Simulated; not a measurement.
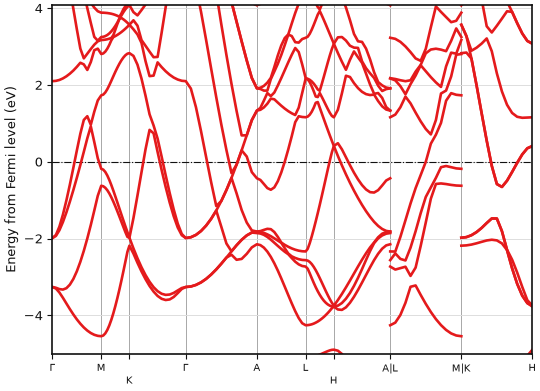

Band structure. Energies are counted from the Fermi level.

Which Bravais lattice do the labels of the path belong to?

Answer. A hexagonal (primitive) lattice: the path Γ–M–K–Γ–A–L–H–A|L–M|K–H runs through the special points of its Brillouin zone.

System: TlBi₂, space group P6/mmm (No. 191), 3 atoms in the cell.

Space group P6/mmm (No. 191). a = 5.709 Å, b = 5.709 Å, c = 3.394 Å, α = 90.00°, β = 90.00°, γ = 120.00°
```tsv
atom	site	symmetry	x	y	z
Bi	2d	-6m2	0.3333	0.6667	0.5000
Tl	1a	6/mmm	0.0000	0.0000	0.0000
```

Method: PBEsol, built-in PAW, no spin polarisation, no spin-orbit coupling, 6×6×8 k mesh, 420 eV cutoff, Fermi-Dirac smearing of 0.05 eV.

Does this material conduct, going by its bands?

Answer. A metal: bands cross the Fermi level along this path.

Which levels at Γ lie nearest to the Fermi level?

Answer. At Γ the nearest levels lie 1.99 eV below and 2.10 eV above the Fermi level.

Spin-orbit coupling is left out, which matters for Bi and Tl. The PAW data sets were made with another functional. The cell is a database's computed one. Bands are joined in order of energy, so crossings between the computed points show as kinks or gaps.

Time and hardware: the PBEsol band structure behind this (3 atoms in its input) took 9.8 s on 2 threads of Arm Neoverse V2, with a peak memory of 0.47 GiB. The command was `dft run input.yaml --threads 2 --pin off --max-ram 5632MiB --backend cpu --events-out ev --progress --plain --runs-dir out`. The host was shared with other jobs. The program was a development build.
